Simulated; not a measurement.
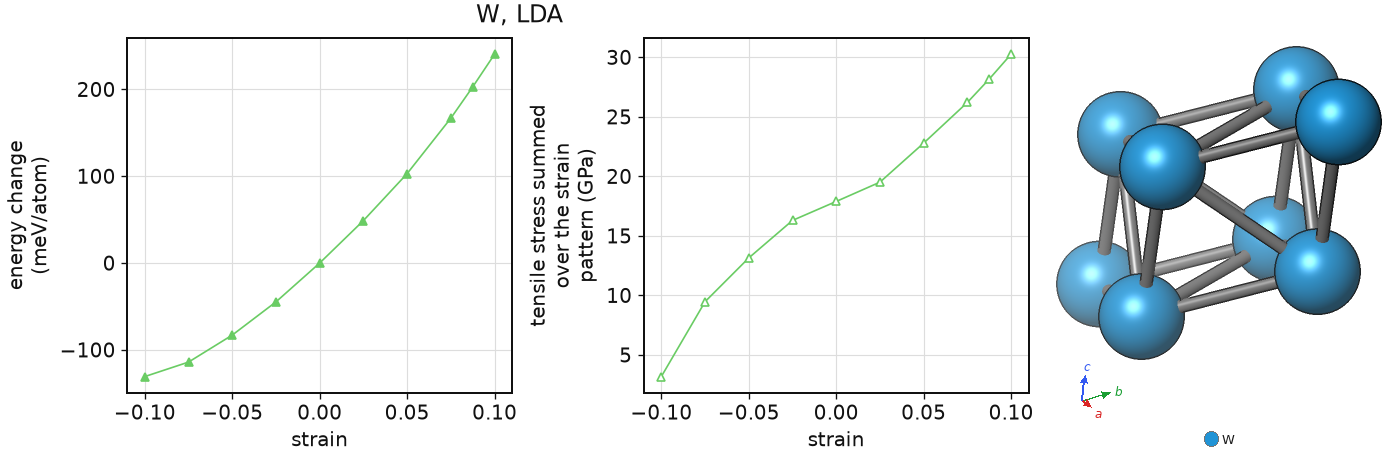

The figure shows the energy change and tensile stress summed over the strain pattern against strain for W, space group Fm-3m (No. 225). The cell is drawn beside the plot.

Cell as given: a = 2.871 Å, b = 2.871 Å, c = 2.871 Å, α = 60.00°, β = 60.00°, γ = 60.00°; 1 atom.

Computed with an electronic-structure code: homogeneous strain of a crystal along one Voigt pattern with engineering shear, fractional coordinates fixed, by plane-wave density functional theory with PAW datasets, free energies less that of the undisturbed cell; scalar-relativistic. Level: LDA, no spin polarisation.

- wave cutoff: 250 eV
- k mesh: 20×20×20
- occupations: Gaussian
- smearing width: 0.15 eV
- k shift: (0, 0, 0) (mesh steps)
- start: as given
- strain pattern: (0, 1, 0, 0, 0, 0) (xx yy zz yz xz xy with engineering shear)

Tabulate the plotted points.

```
 strain  energy change (meV/atom)  tensile stress summed over the strain pattern (GPa)
-0.1000                      -131                                                  3.2
-0.0750                      -114                                                  9.5
-0.0500                       -83                                                 13.1
-0.0250                       -45                                                 16.3
 0.0000                         0                                                 17.9
 0.0250                        49                                                 19.5
 0.0500                       103                                                 22.8
 0.0750                       167                                                 26.2
 0.0875                       203                                                 28.2
 0.1000                       241                                                 30.3
```

Caveats: cutoff under the advised one; reference crystal is not relaxed.

Time and hardware: 10 of the runs behind this (LDA single point) took 2 to 5 s of wall time each (median 4.6 s), on one thread of Arm Neoverse V1. Launch command: `dft run input.yaml --threads 1 --pin off --max-ram 2560MiB --backend cpu --events-out ev --progress --plain --runs-dir out`. The hosts were shared, and the program was a development build.
